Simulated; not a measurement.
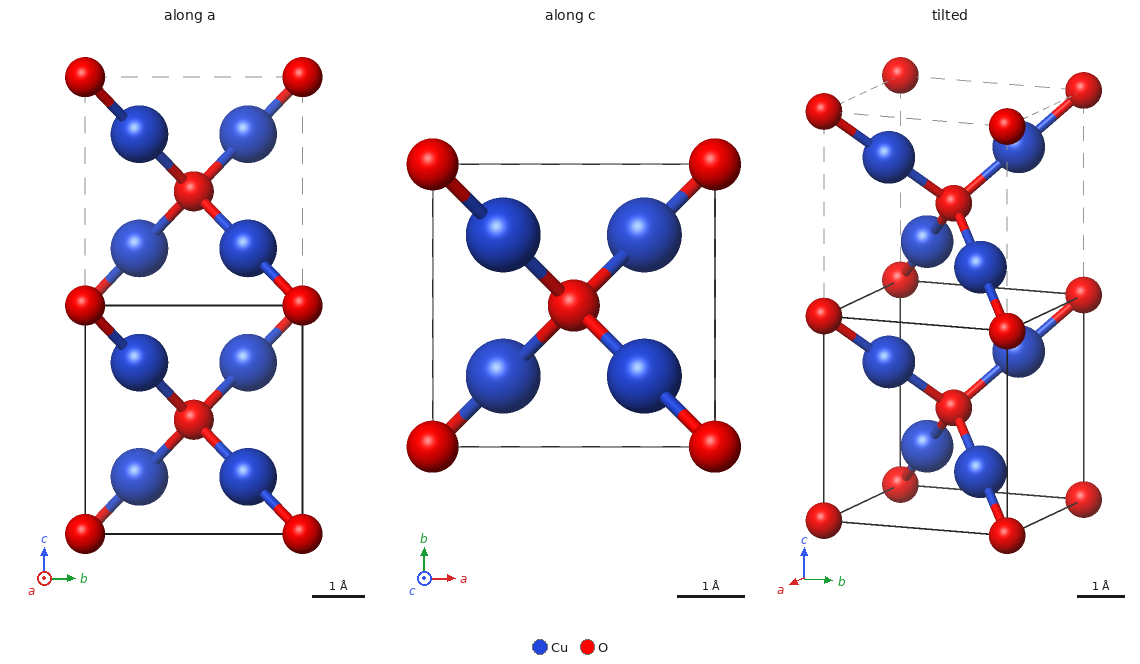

Shown here is a ball-and-stick view of the crystal, taken along the a axis, along the c axis and slightly off an axis. The drawing covers 1×1×2 cells, and the solid lines enclose one conventional unit cell.

Explain the picture.

- The formula is Cu2O.
- It is primitive tetragonal, space group P4_2/nnm (No. 134).
- With Z = 2, the cell contains 4 Cu, 2 O.
- Cu is linked to two O in a linear arrangement at about 1.9 Å. Each O has four Cu in a tetrahedral arrangement at about 1.9 Å.
- The bonds build a three-dimensional framework.

The structure was taken from a structure as deposited in the Crystallography Open Database. The cell was then strained or its atoms displaced on purpose. The program was used for an electronic-structure calculation on it.

The HSE06 single point behind this (6 atoms in its input) took 49 s (wall time) on 4 threads of Arm Neoverse V1, with a peak memory of 1.5 GiB. The host was shared, so the time is rough. The program was a development build.
